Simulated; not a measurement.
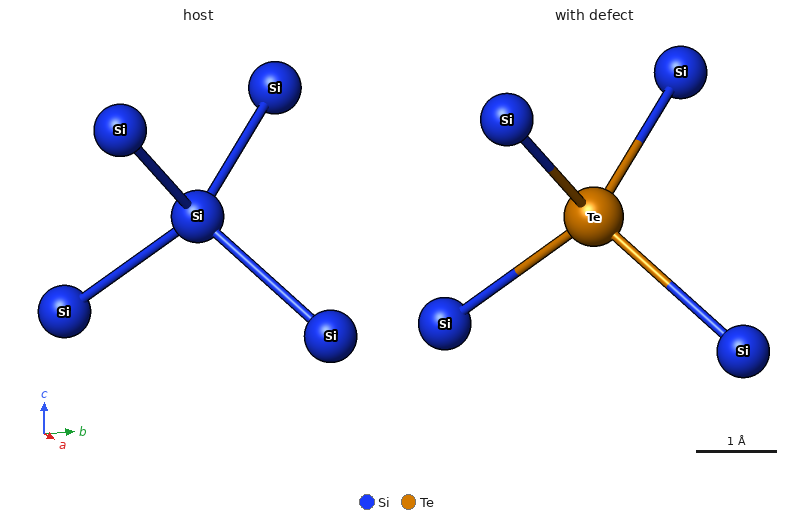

Left: perfect Si. Right: the same region with one point defect, after relaxing the atoms in a supercell of 16 sites. A ball-and-stick model of the atoms within 3.3 Å of one point, seen slightly off an axis.

Theory: DFT PBE, scalar-relativistic, plane waves, PAW. (plane-wave cutoff 420 eV; k-point mesh 2 × 2 × 2; occupations gaussian; smearing width 0.01 eV; no spin polarisation) The cell is small and the k-mesh coarse, so the numbers are rough. The axes drawn are those of the host's conventional cell.

Which defect is it?

Answer. A silicon atom is replaced by tellurium.

The charge state of the cell is 0.

What does the relaxation do around it?

Answer. In the host the Si atom has 4 Si at 2.37 Å; the Te atom ends with 4 Si at 2.66 Å. Of the host's atoms, a silicon atom moves furthest from its site, by 0.30 Å.

Wall time of the runs with 16 atoms in the input, where recorded: PBE single point, 4.3 s; PBE relaxation, 22 s. They ran on 4 threads of Intel Xeon at 2.1 GHz (Emerald Rapids). This isn't a like-for-like benchmark. The machines were shared, and the program was a development build.
